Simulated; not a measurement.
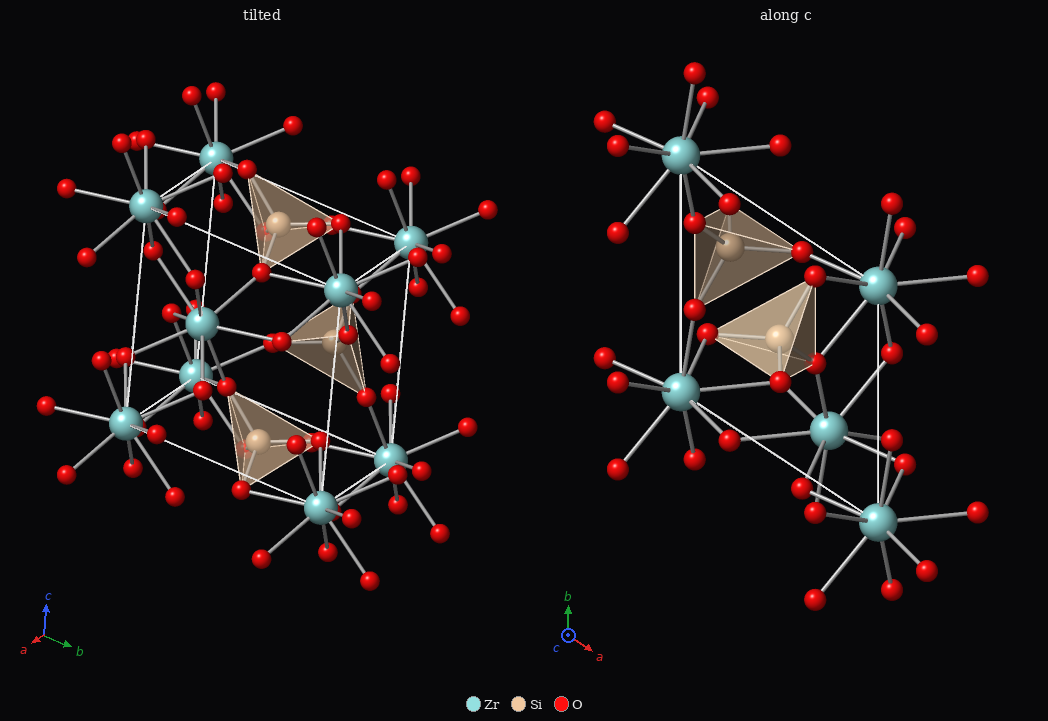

The figure gives a polyhedral picture of the atoms, viewed slightly off an axis and along the c axis. The lines enclose the simulation cell; boundary atoms appear with their images. A few atoms beyond the faces are included.

The run was set up as follows:
```yaml
crystal:
  lattice:
    - [-3.3387597817, 3.3387597817, 3.0117373553]
    - [3.3387597817, -3.3387597817, 3.0117373553]
    - [3.3387597817, 3.3387597817, -3.0117373553]
  atoms:
    - { symbol: Zr, position: [0.0, 0.0, 0.0] }
    - { symbol: Zr, position: [0.75, 0.25, 0.5] }
    - { symbol: Si, position: [0.5, 0.5, 0.0] }
    - { symbol: Si, position: [0.25, 0.75, 0.5] }
    - { symbol: O, position: [0.1359051565, 0.3196650529, 0.8162401035] }
    - { symbol: O, position: [0.0696650529, 0.7534249494, 0.6837598965] }
    - { symbol: O, position: [0.0696650529, 0.3859051565, 0.3162401035] }
    - { symbol: O, position: [0.5034249494, 0.3196650529, 0.1837598965] }
    - { symbol: O, position: [0.6803349471, 0.4965750506, 0.8162401035] }
    - { symbol: O, position: [0.6140948435, 0.9303349471, 0.6837598965] }
    - { symbol: O, position: [0.2465750506, 0.9303349471, 0.3162401035] }
    - { symbol: O, position: [0.6803349471, 0.8640948435, 0.1837598965] }
basis:
  ecutwfc: 420
  xc_grid: 2
kpoints:
  mp_grid: { grid: [6, 6, 6] }
  band_path: { path: [VBM, CBM], npoints: 2 }
hamiltonian:
  xc: pbe
scf:
  occupations: { method: gaussian, width: 0.02 }
output:
  forces: true
  stress: true
  eigenvalues: true
```
Run as:
```sh
dft run input.yaml --threads 8 --pin off --max-ram 16384MiB --backend cpu --events-out ev --progress --plain --runs-dir out
```

Results below were computed with DFT PBE, scalar-relativistic, plane waves, PAW; the settings were wavefunction cutoff 420 eV, 6×6×6 k-mesh, Gaussian smearing of 0.02 eV, no spin polarisation.

### What is the electronic character?

An insulator at this level, with a gap of 4.59 eV.

### What pressure does the calculation give for this cell?

The computed pressure is 0.0 GPa, close to zero.

Its origin is a structure listed in the Materials Project. Earlier steps of the study, as a rule a relaxation of our own, may have changed the cell and positions, so they can lie some per cent off the listed ones. An electronic-structure calculation with the program was run on it.

Time and hardware: a run of the calculation behind this (12 atoms in its input) needed 10 s on 8 threads of Arm Neoverse V1, with a peak memory of 0.71 GiB. The host was shared, and the program was a development build.
